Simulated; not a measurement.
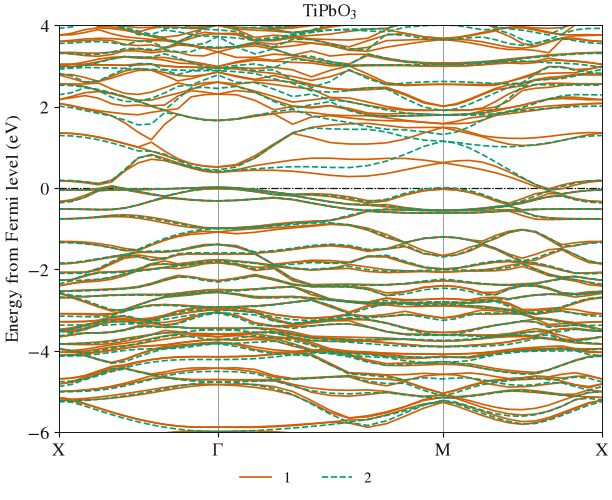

Band structures of a (001) slab cut from TiPbO₃ (P4mm), ended by Pb above and O below, 15 atoms in the cell, by two methods on the same cell. Each is counted from its own Fermi level.

Q: Which curve is which? The methods: PBE, PBE+SOC.

A: 1 is PBE+SOC; 2 is PBE. PBE+SOC gives a metal and PBE gives a metal. Spin-orbit coupling splits levels that are degenerate without it.

Settings. PBE+SOC: DFT PBE, spin-orbit coupling, plane waves, PAW, 7×7×1 k mesh, 420 eV cutoff, Gaussian smearing of 0.05 eV. PBE: DFT PBE, scalar-relativistic, plane waves, PAW, no spin polarisation, 7×7×1 k mesh, 420 eV cutoff.

Run times: of two timed runs behind this, the shorter needed 54 s of wall time and the longer 7.6 min, on 4 threads of Intel Xeon at 2.8 GHz (Skylake/Cascade Lake). Shared hosts; development build.
